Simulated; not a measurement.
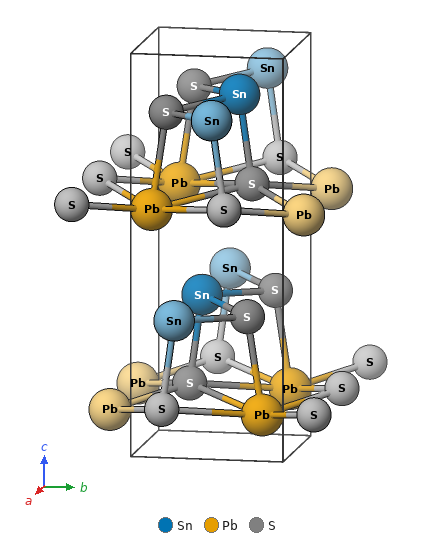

An orthographic ball-and-stick view of the structure, slightly off an axis. The frame is the conventional unit cell; atoms at its boundary are shown with their periodic copies. The bonded neighbours beyond the faces are included, in fainter colours.

SnPbS$_{2}$, space group Pmc2_1 (No. 26), a = 4.056 Å, b = 4.341 Å, c = 11.473 Å, α = 90.00°, β = 90.00°, γ = 90.00°. The initial geometry was a structure listed in the Materials Project. Earlier steps of the study, as a rule a relaxation of our own, may have changed the cell and positions, so they can lie some per cent off the listed ones. A calculation with the program used it as input.

This one geometry was computed with an electronic-structure code (DFT, plane waves, PAW) at five levels of theory: PBE0, PBE, HSE06, PBE with spin-orbit coupling and r2SCAN.

Q: Which level gives the highest pressure at this volume, and what does that say about its equilibrium volume?

A: Highest: PBE (2.1 GPa) and PBE with spin-orbit coupling (2.0 GPa), which points to the largest equilibrium volume. Lowest, with the smallest volume: PBE0 (0.4 GPa) and HSE06 (0.5 GPa). Levels within 0.5 GPa of each other can't be told apart.

Q: How does the band gap change with the level of theory?

A: PBE with spin-orbit coupling: a gap of 0.44 eV, indirect; PBE: a gap of 0.77 eV, indirect; r2SCAN: a gap of 1.02 eV, indirect; HSE06: a gap of 1.18 eV, indirect; PBE0: a gap of 1.72 eV, indirect.

Q: Collect the results in a table.

A:
| level | cutoff (eV) | k-mesh of the run's cell | gap (eV) | pressure (GPa) |
| --- | --- | --- | --- | --- |
| PBE0 | 420 | 4×4×2 | 1.72 | 0.4 |
| PBE | 420 | 6×6×2 | 0.77 | 2.1 |
| HSE06 | 420 | 4×4×2 | 1.18 | 0.5 |
| PBE with spin-orbit coupling | 420 | 6×6×2 | 0.44 | 2.0 |
| r2SCAN | 500 | 6×6×2 | 1.02 | 1.0 |

Gaps are taken on the k-mesh or band path of each run.

Time and hardware: 5 timed runs behind this (inputs of 8 atoms) took 20 s to 3.7 min of wall time each (median 98 s), on 4 threads of Arm Neoverse V1. Among them: r2SCAN single point, 20 s; PBE band structure, 27 s; HSE06 single point, 3.6 min; PBE0 single point, 3.7 min. Launch command: `dft run input.yaml --threads 4 --pin off --max-ram 5529MiB --backend cpu --events-out ev --progress --plain --runs-dir out`. This isn't a like-for-like benchmark. The hosts were shared, so the times are rough. The program was a development build.
